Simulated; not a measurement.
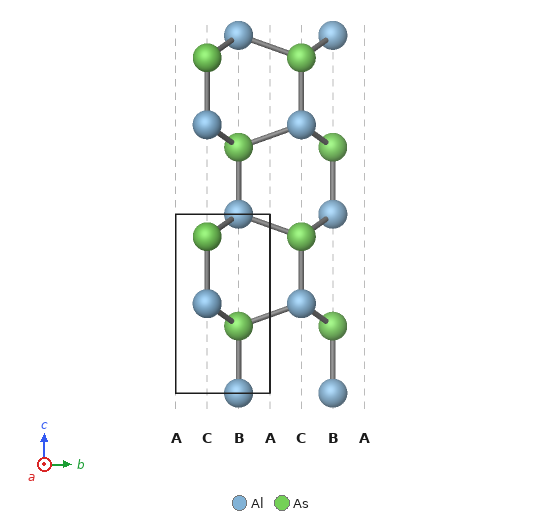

The picture looks along a close-packed row of the hexagonal mesh; c points upwards. The dashed lines mark the three columns A (0, 0), B (1/3, 2/3) and C (2/3, 1/3). The sequence starts with the first layer at or above the cell's origin.

The compound is AlAs (space group P6_3mc, No. 186), taken as the end point of a relaxation in a fixed cell with DFT PBE, scalar-relativistic, plane waves, PAW.

List the layers of one repeat.

Answer. Al(B) – As(B) – Al(C) – As(C) (four layers in 6.58 Å).

How are the As layers alone stacked?

Answer. As layers alone: BC, the hexagonal close-packed type.

Which positions between or in the As layers do the other atoms fill?

Answer. Al: two tetrahedral sites in each hexagonal cell.

What short polytype symbol fits?

Answer. Polytype symbol 2H, the symbol of a tetrahedral polytype (number of double layers in the repeat and lattice).

Heights of the layers:

```
layer  atoms (column)  height (Å)  to next (Å)
    1           Al(B)        0.00         2.46
    2           As(B)        2.47         0.83
    3           Al(C)        3.29         2.46
    4           As(C)        5.76         0.83
```

Timing: the PBE relaxation behind this (4 atoms in its input) needed 10 s of wall time on one thread of Arm Neoverse V2. Launch command: `dft run input.yaml --threads 1 --pin off --max-ram 2560MiB --backend cpu --events-out ev --progress --plain --runs-dir out`. The host was shared, so the time is rough. The program was a development build.
